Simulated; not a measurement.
# EuZn2P2 (P-3m1): further runs

Aim: see how the results for EuZn2P2 move with the level of theory and the settings. Levels: PBE, r2SCAN+U. Tasks: band structure, relaxation of cell and atoms.

Everything below comes from runs of the program. Logs are shortened: lines on timing, memory, paths and dates and some standing lists are left out, and cuts for length are marked.

## 1. The structure

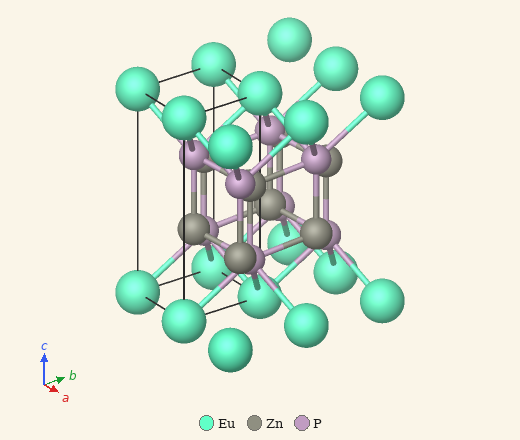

The structure, seen slightly off an axis (europium green, zinc grey, phosphorus pink).

The cell is a database's computed one.

## 2. Band structure, PBE, collinear spin, ferromagnetic start

Input file input.yaml:

```yaml
crystal:
  lattice:
    - [4.0641881185, 0.0, 0.0]
    - [-2.0320940593, 3.5196901564, 0.0]
    - [0.0, 0.0, 6.91072704]
  atoms:
    - { symbol: Eu, position: [0.0, 0.0, 0.0], spin: 7.0 }
    - { symbol: Zn, position: [0.3333333333, 0.6666666667, 0.63405857] }
    - { symbol: Zn, position: [0.6666666667, 0.3333333333, 0.36594143] }
    - { symbol: P, position: [0.3333333333, 0.6666666667, 0.27023382] }
    - { symbol: P, position: [0.6666666667, 0.3333333333, 0.72976618] }
hamiltonian:
  xc: pbe
  pseudopotentials: { kind: paw, partial_waves: polarizable }
magnetization:
  spin_polarized: true
kpoints:
  mp_grid: { grid: [8, 8, 4] }
  band_path:
    path:
      - [[0.0, 0.0, 0.0], [0.5, 0.0, 0.0], [0.3333333333, 0.3333333333, 0.0], [0.0, 0.0, 0.0], [0.0, 0.0, 0.5], [0.5, 0.0, 0.5], [0.3333333333, 0.3333333333, 0.5], [0.0, 0.0, 0.5]]
      - [[0.5, 0.0, 0.5], [0.5, 0.0, 0.0]]
      - [[0.3333333333, 0.3333333333, 0.0], [0.3333333333, 0.3333333333, 0.5]]
    npoints: 14
scf:
  occupations: { method: fermi_dirac, width: 0.05 }
  n_extra_bands: 12
output:
  forces: true
  stress: true
  eigenvalues: true
  fatbands: false
```

Potentials or basis: built-in PAW polarizable.

Started as:

```sh
$ dft run input.yaml --threads 2 --pin off --max-ram 5120MiB --backend cpu --events-out ev --progress --plain --runs-dir out
```

The program printed:

```text
Warning: RAYON_NUM_THREADS=2 ignored (pool sized by the plan → 2); use --threads N
scf.n_extra_bands = 12 over 26 filled bands (N_el = 51.0): the run solves 38 bands
Engine: dft, x86_64-unknown-linux-gnu
Pseudopotentials: kind: paw
Pseudopotential: Eu, paw, valence charge 17, recommended cutoff 420 eV (normal), Eu.paw
Pseudopotential: Zn, paw, valence charge 12, recommended cutoff 420 eV (normal), Zn.paw
Pseudopotential: P, paw, valence charge 5, recommended cutoff 420 eV (normal), P.paw
Functional definition: PBE
  parameter kappa = 0.804
  parameter beta = 0.06672455060314922
  exchange = pbe_x(kappa = kappa, mu = beta*pi^2/3)
  correlation = pbe_c(beta = beta)
Crystal: 5 atoms, lattice volume = 98.856 Å³
Basis set: ecut = 420 eV, 1955 PW (Γ), exchange–correlation on 60×60×96 points (8 copies of the dense FFT grid, shifted against one another)
Bands: 38, of which v1, the nominal top of the filled ones, is band 26 counted from 1 (25 counted from 0)
Symmetry: 12 space group operations
Space group: P-3m1 (ITA 164), of the structure as read, at distance tolerance 4.6e-5 Å
Magnetic group: BNS 164.85 (UNI 1315), of the structure as read, at distance tolerance 4.6e-5 Å
k-points: 35 of 256
Non-local potential: Eu, projectors of the file, l = 0: 3, l = 1: 2, l = 2: 2, l = 3: 3
Non-local potential: Zn, projectors of the file, l = 0: 2, l = 1: 2, l = 2: 3, l = 3: 1
Non-local potential: P, projectors of the file, l = 0: 2, l = 1: 2, l = 2: 2
PAW form: soft (Blöchl's): semilocal exchange-correlation on the pseudo side does not see the compensation charge
PAW one-centre angular grid: Eu, 590 points (default); XC on 64 Gauss nodes
PAW one-centre angular grid: Zn, 590 points (default); XC on 64 Gauss nodes
[... 18 lines left out ...]
SCF iter   8: F=—  HF=-16919.633981 eV  |F-HF|=—  |Δ(HF+E_count)|=   9.18e-4  Δρ=2.64e-4 (↑2.64e-4 ↓1.41e-4)  dr2=2.37e-4  dr2_m=1.06e-5  M=6.996 μB ∫|m|=7.128 μB  β_m=0.96  ethr=3.49e-6  ⟨swp⟩=2.0  Hψ=4750  notcnv=0  defer=289
SCF iter   9: F=—  HF=-16919.634127 eV  |F-HF|=—  |Δ(HF+E_count)|=   1.45e-4  Δρ=1.54e-4 (↑1.54e-4 ↓9.09e-5)  dr2=6.71e-5  dr2_m=3.19e-6  M=6.996 μB ∫|m|=7.128 μB  β_m=0.98  ethr=4.66e-7  ⟨swp⟩=2.1  Hψ=4169  notcnv=0  defer=289
SCF iter  10: F=—  HF=-16919.633591 eV  |F-HF|=—  |Δ(HF+E_count)|=   5.35e-4  Δρ=3.04e-5 (↑3.04e-5 ↓2.62e-5)  dr2=3.58e-6  dr2_m=4.69e-8  M=6.996 μB ∫|m|=7.128 μB  β_m=0.99  ethr=1.32e-7  ⟨swp⟩=2.0  Hψ=4460  notcnv=0  defer=289
SCF iter  11: F=—  HF=-16919.633593 eV  |F-HF|=—  |Δ(HF+E_count)|=   1.85e-6  Δρ=8.95e-6 (↑8.95e-6 ↓7.77e-6)  dr2=5.31e-7  dr2_m=5.22e-9  M=6.996 μB ∫|m|=7.128 μB  β_m=0.99  ethr=7.02e-9  ⟨swp⟩=2.2  Hψ=4110  notcnv=0  defer=289
SCF iter  12: F=—  HF=-16919.633594 eV  |F-HF|=—  |Δ(HF+E_count)|=   3.22e-7  Δρ=2.85e-6 (↑2.76e-6 ↓2.85e-6)  dr2=3.64e-8  dr2_m=1.08e-10  M=6.996 μB ∫|m|=7.128 μB  β_m=1.00  ethr=1.04e-9  ⟨swp⟩=2.0  Hψ=4400  notcnv=0  defer=289
SCF iter  13: F=-16919.633594 eV  HF=-16919.633594 eV  |F-HF|=3.41e-9  |Δ(HF+E_count)|=   1.28e-8  Δρ=1.94e-6 (↑1.94e-6 ↓9.67e-7)  dr2=8.64e-9  dr2_m=7.70e-10  M=6.996 μB ∫|m|=7.128 μB  ethr=7.13e-11  ⟨swp⟩=11.2  Hψ=14697  notcnv=0
SCF 1 converged in 13 iterations: F = -16919.633594 eV  dr2 = 8.64e-9
NSCF: frozen V_eff on 129 k-points
SCF converged after 13 iterations
Magnetization: 6.9962 μB (28.9981 up, 22.0019 down)
Absolute magnetization: 7.1322 μB (∫|ρ↑−ρ↓|, with the PAW one-centre terms)
Spin contamination: 0.0215 ħ² per cell (⟨S²⟩ above its minimum at these occupations)
Per-site moments (μB) at R_I (Å): [(6.727084865848365, 1.2370514428456456), (0.004293168759726802, 1.0056321170945526), (0.004293168759726882, 1.0056321170945526), (-0.02283781983443151, 1.0056321170945526), (-0.02283781983443105, 1.0056321170945526)]
Free energy (F): -16919.633594 eV
Harris-Foulkes:  -16919.633594 eV  (|F-HF|=3.41e-9)
Internal energy: -16919.617941 eV  (E = F + TS)
E sigma→0 (E₀):  -16919.625767 eV
Entropy (-TS):   -0.015653 eV (-3.131 meV/atom)
Fermi energy:    10.457332 eV
--- Per-component energies (eV) ---
  E_band       = 96.137284
  E_kinetic    = 758.997720
  E_local      = -5615.510674  (includes V_loc(G=0)·N_el)
  E_nonlocal   = 1759.701042
  E_hartree    = 2323.853948
  E_xc         = -578.689342
  E_vxc        = -433.712615  (∫ρ·V_xc dr)
  E_paw        = -11176.086532  (= ΣΔE_a)
  E_vpaw       = -1021.043259  (= ΣTr[D̂ρ^β])
  E_aug_tail   = -0.000734  (compensation charges beyond the density's cutoff)
  E_ewald      = -4391.883370
  E_smearing   = -0.015653  (= −TS)
  E_closure    = 0.000000  (closes the sum)
  Σ components = -16919.633594   (vs F -16919.633594, Δ=0.00e0)
--- Forces (eV/Å), atoms counted from 1 ---
  atom   1  Eu    -0.00000000     0.00000000     0.00000000
  atom   2  Zn     0.00000000     0.00000000     0.03803197
  atom   3  Zn    -0.00000000    -0.00000000    -0.03803197
  atom   4  P     -0.00000000     0.00000000    -0.20216608
  atom   5  P     -0.00000000    -0.00000000     0.20216608
  max |Σ_I F_I| component: 5.55e-17 eV/Å
--- Stress (GPa, compression-positive) ---
        0.757385       0.000000      -0.000000
       -0.000000       0.757385       0.000000
       -0.000000       0.000000       0.017503
  P = ⅓ Tr σ = 0.5108 GPa (5.108 kbar)
--- Band table (eV; the first three rows and the last of 70) ---
  k-point 0 ↑: bands = ["-30.8697", "-9.7789", "-9.5555", "-9.5555", "-1.9518", "-0.5181", "2.4302", "2.4302", "2.4886", "2.4886", "2.7374", "2.7374", "2.8328", "2.8369", "2.9727", "2.9727", "4.5108", "8.2647", "8.2647", "9.2397", "9.3222", "9.3222", "9.9763", "10.1207", "10.1207", "10.2149", "10.3771", "10.6517", "10.6517", "11.0201", "11.1364", "11.6770", "12.1526", "12.1526", "12.9424", "12.9424", "14.3611", "14.3611"]
  k-point 1 ↑: bands = ["-30.8697", "-9.7803", "-9.5555", "-9.5555", "-1.8069", "-0.7294", "2.4249", "2.4249", "2.4938", "2.4938", "2.6495", "2.7414", "2.7414", "2.8557", "2.9682", "2.9682", "5.0902", "8.3956", "8.3956", "8.4429", "9.1509", "9.1509", "9.9402", "10.1240", "10.1240", "10.1866", "10.2149", "10.4695", "10.4695", "10.6710", "11.9086", "12.1910", "12.1910", "12.4255", "13.2846", "13.2846", "14.7117", "14.7117"]
  k-point 2 ↑: bands = ["-30.8697", "-9.7817", "-9.5555", "-9.5555", "-1.5725", "-1.0284", "2.4200", "2.4200", "2.4986", "2.4986", "2.5386", "2.7453", "2.7453", "2.8561", "2.9637", "2.9637", "5.8390", "7.5318", "8.7089", "8.7089", "8.7872", "8.7872", "9.9641", "10.1270", "10.1270", "10.1666", "10.2149", "10.3547", "10.3547", "10.5069", "12.1049", "12.1049", "12.1163", "13.4272", "14.0553", "14.0553", "14.7035", "14.7035"]
  k-point 34 ↓: bands = ["-27.8000", "-7.5865", "-7.4728", "-7.4256", "-0.5338", "-0.2883", "2.5920", "2.5969", "2.6123", "2.6540", "2.6753", "2.7499", "2.7508", "2.8971", "3.1084", "3.1546", "4.7247", "4.9051", "6.1429", "7.1251", "7.5751", "8.1287", "11.8081", "12.3687", "13.5079", "14.0094", "14.2747", "14.4442", "14.7785", "14.8042", "14.8611", "15.1504", "15.1787", "15.4692", "15.5727", "16.1024", "16.6728", "17.0250"]
```

bands.tsv:

```text
[... 151 lines left out ...]
```

It took 12 s on 2 threads of INTEL XEON PLATINUM 8581C at 2.30GHz (Emerald Rapids), shared host; peak memory 0.82 GiB.

What came out:

| Item | Value |
| --- | --- |
| Free energy | -16919.6336 eV |
| Pressure | 0.5 GPa |
| Largest force | 0.202 eV/Å |
| Band gap on the k mesh | none (metal or under the smearing width) |
| Net moment | 7.00 μB per cell |
| Absolute moment | 7.13 μB per cell |
| Site moments | Eu +6.73; Zn +0.00; P -0.02 μB |

Forces in eV/Å, atoms in the order of the input:
```
Eu   0.000  0.000  0.000
Zn   0.000  0.000  0.038
Zn   0.000  0.000 -0.038
P    0.000  0.000 -0.202
P    0.000  0.000  0.202
```

Levels at the corners of the path, in eV from the Fermi level:
Spin up:
| point | band 27 | band 28 | band 29 | band 30 | band 31 | band 32 |
| --- | --- | --- | --- | --- | --- | --- |
| Γ | -0.08 | 0.19 | 0.19 | 0.56 | 0.68 | 1.22 |
| M | -0.31 | -0.24 | -0.22 | -0.20 | 2.08 | 2.55 |
| K | -0.31 | -0.31 | -0.26 | 2.48 | 2.48 | 2.59 |
| Γ | -0.08 | 0.19 | 0.19 | 0.56 | 0.68 | 1.22 |
| A | -0.24 | -0.10 | -0.10 | 0.05 | 1.65 | 1.65 |
| L | -0.30 | -0.21 | -0.17 | -0.09 | 1.29 | 1.79 |
| H | -0.29 | -0.29 | -0.26 | 1.32 | 1.32 | 3.31 |
| A | -0.24 | -0.10 | -0.10 | 0.05 | 1.65 | 1.65 |
| L | -0.30 | -0.21 | -0.17 | -0.09 | 1.29 | 1.79 |
| M | -0.31 | -0.24 | -0.22 | -0.20 | 2.08 | 2.55 |
| K | -0.31 | -0.31 | -0.26 | 2.48 | 2.48 | 2.59 |
| H | -0.29 | -0.29 | -0.26 | 1.32 | 1.32 | 3.31 |
Spin down:
```csv
point,band 19,band 20,band 21,band 22,band 23,band 24,band 25,band 26
Γ,-2.09,-0.78,-0.77,-0.77,0.20,1.03,1.54,2.20
M,-3.19,-3.04,-2.91,-2.27,0.10,2.42,2.53,3.70
K,-4.99,-2.76,-2.76,-2.64,2.62,2.71,2.71,3.09
Γ,-2.09,-0.78,-0.77,-0.77,0.20,1.03,1.54,2.20
A,-1.62,-1.62,-1.51,-1.51,0.21,1.49,2.20,2.20
L,-3.48,-3.39,-1.74,-1.61,0.33,1.14,2.09,2.46
H,-4.44,-3.48,-2.65,-2.65,1.70,1.70,3.51,3.69
A,-1.62,-1.62,-1.51,-1.51,0.21,1.49,2.20,2.20
L,-3.48,-3.39,-1.74,-1.61,0.33,1.14,2.09,2.46
M,-3.19,-3.04,-2.91,-2.27,0.10,2.42,2.53,3.70
K,-4.99,-2.76,-2.76,-2.64,2.62,2.71,2.71,3.09
H,-4.44,-3.48,-2.65,-2.65,1.70,1.70,3.51,3.69
```

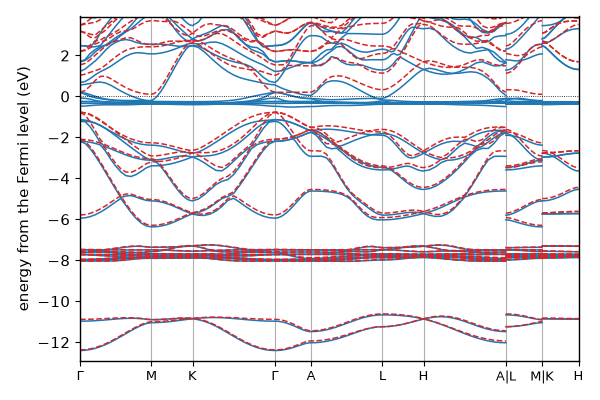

Bands along the path; spin up solid blue, spin down dashed red. Deeper bands lie below the picture.

Caveat: spin-orbit coupling is left out, which moves the levels of the heavy elements; without U or exact exchange the open f shell lies at the Fermi level, which spoils levels, moments and volumes. The state reached can hang on the start; a lower one may exist.

## 3. Relaxation of cell and atoms, r2SCAN+U, collinear spin, ferromagnetic start

Input file input.yaml:

```yaml
crystal:
  lattice:
    - [4.0641881185, 0.0, 0.0]
    - [-2.0320940593, 3.5196901564, 0.0]
    - [0.0, 0.0, 6.91072704]
  atoms:
    - { symbol: Eu, position: [0.0, 0.0, 0.0], spin: 7.0 }
    - { symbol: Zn, position: [0.3333333333, 0.6666666667, 0.63405857] }
    - { symbol: Zn, position: [0.6666666667, 0.3333333333, 0.36594143] }
    - { symbol: P, position: [0.3333333333, 0.6666666667, 0.27023382] }
    - { symbol: P, position: [0.6666666667, 0.3333333333, 0.72976618] }
hamiltonian:
  xc: r2scan
  pseudopotentials: { kind: paw }
  hubbard: { sites: [{ species: Eu, l: f, u_eff: 6.0 }] }
magnetization:
  spin_polarized: true
kpoints:
  mp_grid: { grid: [8, 8, 4] }
scf:
  occupations: { method: fermi_dirac, width: 0.05 }
output:
  forces: true
  stress: true
  write_density: true
  write_potential: true
  elf: true
  volumetric_format: npy
relax:
  f_tol: 0.01
  max_steps: 40
  cell: { stress_tol: 0.05 }
```

Potentials or basis: built-in PAW.

Started as:

```sh
$ dft run input.yaml --threads 2 --pin off --max-ram 5120MiB --backend cpu --events-out ev --progress --plain --runs-dir out
```

It took 72 s on 2 threads of INTEL XEON PLATINUM 8581C at 2.30GHz (Emerald Rapids), shared host; peak memory 0.98 GiB.

Results (log left out):

```
Free energy                  : -16953.9603 eV
Relaxed volume               : 20.06 Å³/atom
Relaxed cell                 : a = 4.066 Å, b = 4.066 Å, c = 7.004 Å, α = 90.00°, β = 90.00°, γ = 120.00°
Space group after relaxing   : P-3m1 (No. 164)
Energy gained by relaxing    : 1.9 meV/atom
Ionic steps                  : 6
Pressure after relaxing      : 0.0 GPa
Largest force after relaxing : 0.009 eV/Å
Band gap on the k mesh       : 0.52 eV, indirect (least direct gap 1.01 eV)
Net moment                   : 7.00 μB per cell
Absolute moment              : 7.21 μB per cell
Site moments                 : Eu +6.90; Zn -0.01; P -0.03 μB
```

Forces in eV/Å, atoms in the order of the input:
```
Eu   0.000  0.000  0.000
Zn   0.000  0.000 -0.009
Zn   0.000  0.000  0.009
P    0.000  0.000 -0.001
P    0.000  0.000  0.001
```

The path:
| step | energy change (eV) | largest force (eV/Å) | volume (Å³) |
| --- | --- | --- | --- |
| 1 | 0.0000 | 0.1070 | 98.86 |
| 2 | -0.0045 | 0.1425 | 101.09 |
| 3 | -0.0091 | 0.0133 | 100.29 |
| 4 | -0.0092 | 0.0091 | 100.29 |
| 5 | -0.0097 | 0.0092 | 100.29 |
| 6 | -0.0097 | 0.0092 | 100.29 |

Final structure:
```
CELL_PARAMETERS angstrom
4.06628 0.00000 0.00000
-2.03314 3.52150 0.00000
0.00000 0.00000 7.00389
ATOMIC_POSITIONS crystal
Eu 0.00000 0.00000 0.00000
Zn 0.33333 0.66667 0.63153
Zn 0.66667 0.33333 0.36847
P 0.33333 0.66667 0.27267
P 0.66667 0.33333 0.72733
```

Levels at points of the mesh, in eV from the valence-band top:
Spin up:
```
             k point  band 27  band 28  band 29  band 30  band 31  band 32
  (0.00, 0.00, 0.00)    -0.10     0.00     0.00     1.19     1.33     2.11
 (0.00, 0.00, -0.50)    -1.16    -0.84    -0.84     0.83     2.45     2.54
 (0.00, -0.50, 0.00)    -1.95    -1.91    -1.72     0.52     2.78     3.32
(0.00, -0.50, -0.50)    -1.99    -1.00    -0.94     0.58     1.92     2.61
```
Spin down:
```
             k point  band 19  band 20  band 21  band 22  band 23  band 24  band 25  band 26
  (0.00, 0.00, 0.00)    -1.67    -0.38    -0.32    -0.32     1.01     1.84     2.32     3.11
 (0.00, 0.00, -0.50)    -1.22    -1.22    -1.02    -1.02     0.95     2.39     3.09     3.09
 (0.00, -0.50, 0.00)    -2.86    -2.71    -2.50    -1.85     0.79     3.16     3.42     5.17
(0.00, -0.50, -0.50)    -3.19    -3.05    -1.33    -1.25     1.06     1.85     2.95     3.30
```

Eigenvalues of the final occupation matrices:
```tsv
site	spin	trace	eigenvalues
site 1	1	6.97	0.99 0.99 1.00 1.00 1.00 1.00 1.00
site 1	2	0.01	0.00 0.00 0.00 0.00 0.00 0.00 0.00
```

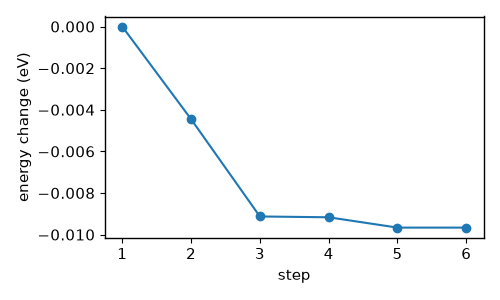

Energy along the run.

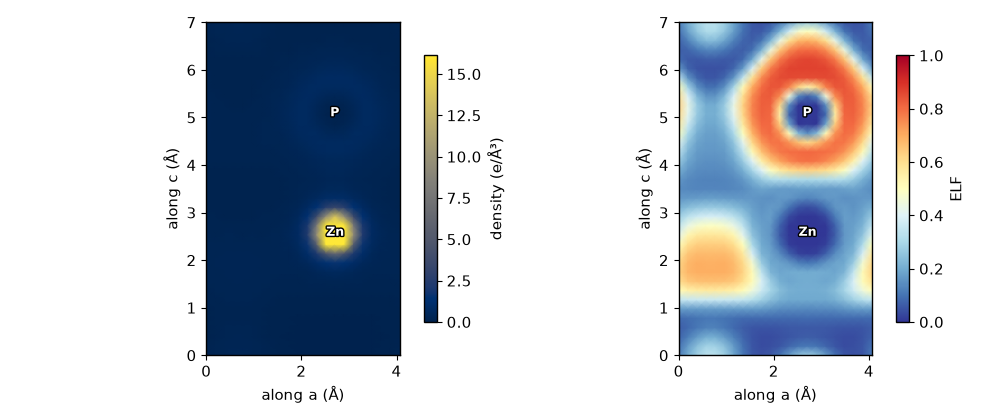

Density (left) and ELF (right) in the ac plane at y = 0.333 (fractional), which holds Zn and P. Only atoms in the plane are labelled; the density scale stops at 16.12 e/Å³. Both are smooth PAW fields of the valence electrons: close to the nuclei they are not physical.

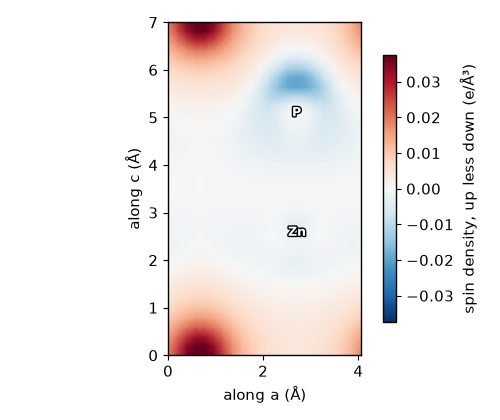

Spin density in the ac plane at y = 0.333 (fractional), which holds Zn and P.

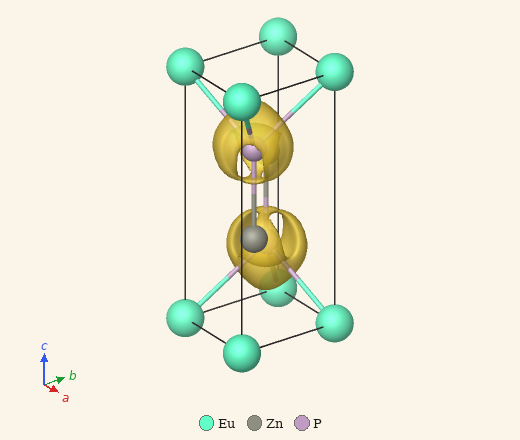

Surface of ELF = 0.80, just under the lower of the main maxima, in one cell; it is cut at the cell's faces.

The highest ELF values outside the cores: 0.87 beside P, off the lines to its neighbours, 1.0 Å from P; 0.86 on the P–Zn line, 0.8 Å from P; 0.81 in the shell around P, 0.8 Å from P.

Caveat: the magnetic or orbital state may not be the lowest; the plane-wave basis is chosen anew once the cell has moved, so the energies of steps on either side of that aren't comparable; spin-orbit coupling is left out, which moves the levels of the heavy elements.
